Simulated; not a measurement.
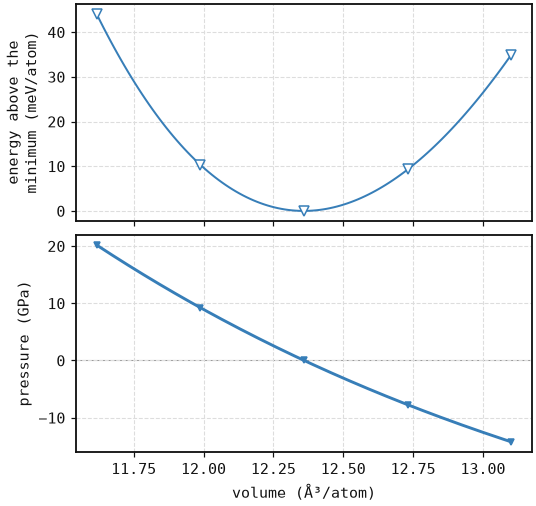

The plot gives the computed energy above the minimum and pressure against volume for SiRu, space group Pm-3m (No. 221).

Cell as given: a = 2.913 Å, b = 2.913 Å, c = 2.913 Å, α = 90.00°, β = 90.00°, γ = 90.00°; 2 atoms.

Method: third-order Birch-Murnaghan fit to density functional energies at scaled volumes of the given relaxed cell, shape and atoms relaxed at each volume (as far as symmetry leaves them free); energies count from the fitted minimum; plane waves with PAW datasets, Γ-centred k mesh. Level: r2SCAN, no spin polarisation.

wave cutoff 500 eV; k mesh 14×14×14; occupations Gaussian; smearing width 0.1 eV.

### What equilibrium volume and bulk modulus follow from the curve?

A third-order Birch–Murnaghan fit gives V0 = 12.36 Å³/atom, B0 = 281 GPa and B′ = 4.9.

### What does the pressure do across the range?

It falls from 20.16 GPa at volume 11.618 Å³/atom to −14.22 GPa at 13.101 Å³/atom, and changes sign near 12.36 Å³/atom.

The computed values:

```
volume (Å³/atom)  energy above the minimum (meV/atom)  pressure (GPa)
          11.618                                 44.0           20.16
          11.989                                 10.3            9.22
          12.360                                  0.0            0.00
          12.731                                  9.3           -7.74
          13.101                                 34.9          -14.22
```

Wall times with 2 atoms in the input, where recorded: r2SCAN single point (4 runs), 3.3 to 4 s each; r2SCAN cell relaxation, 14 s. They ran on one thread of Intel Xeon Platinum 8488C (Sapphire Rapids). Launch command: `dft run input.yaml --threads 1 --pin off --max-ram 2560MiB --backend cpu --events-out ev --progress --plain --runs-dir out`. This isn't a like-for-like benchmark. The hosts were shared with other jobs. The program was a development build.
